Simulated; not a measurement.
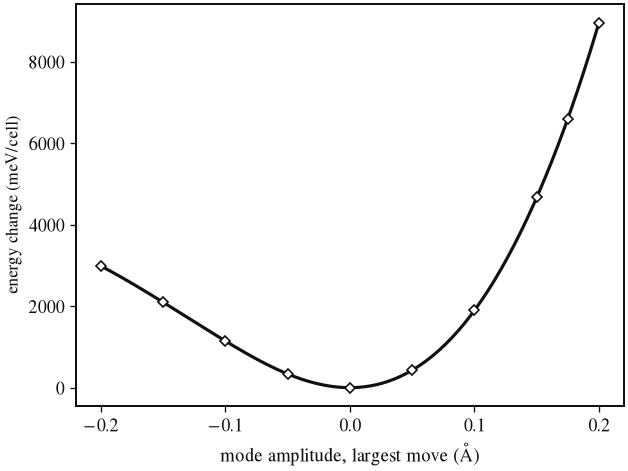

The figure shows the energy change against mode amplitude for C, space group Fd-3m (No. 227).

The given structure:
```
CELL_PARAMETERS angstrom
0.00000 -1.78340 -1.78340
-1.78340 0.00000 -1.78340
1.78340 1.78340 -3.56680
ATOMIC_POSITIONS crystal
C 0.75000 0.75000 0.75000
C 0.25000 0.25000 0.25000
C 0.37500 0.37500 0.87500
C 0.87500 0.87500 0.37500
```

Displacement pattern for amplitude 1 (x, y, z for each atom, in the order of the cell):
```
atom      x      y      z
  C1   0.58   0.58   0.58
  C2   0.58   0.58   0.58
  C3  -0.58  -0.58  -0.58
  C4  -0.58  -0.58  -0.58
```

Method: a normal mode of the cell frozen into a crystal at growing amplitude, by plane-wave density functional theory with PAW datasets, free energies less that of the undisturbed cell; scalar-relativistic. Level: r2SCAN, no spin polarisation.

- wave cutoff: 500 eV
- k mesh: 12×12×10
- occupations: Gaussian
- smearing width: 0.05 eV
- k shift: (0, 0, 0) (mesh steps)
- start: as given

> Does the undistorted structure sit at the bottom of the curve?

Yes: the energy rises on both sides of the starting structure, which is therefore a minimum along this path.

> What does the calculation give for the harmonic force constant k (E = k x²/2 near the start)?

304 eV/Å².

> What does the calculation give for the phonon wavenumber?

1320 cm⁻¹.

Caveats: gap closes along the scan on a mesh chosen for the insulator; reference crystal is not relaxed.

Cost: 10 of the runs behind this (r2SCAN single point; inputs of 4 atoms) took 6.8 to 8.8 s of wall time each (median 7 s), on 2 threads of Arm Neoverse V1. Launch command: `dft run input.yaml --threads 2 --pin off --max-ram 5120MiB --backend cpu --events-out ev --progress --plain --runs-dir out`. The hosts were shared, and the program was a development build.
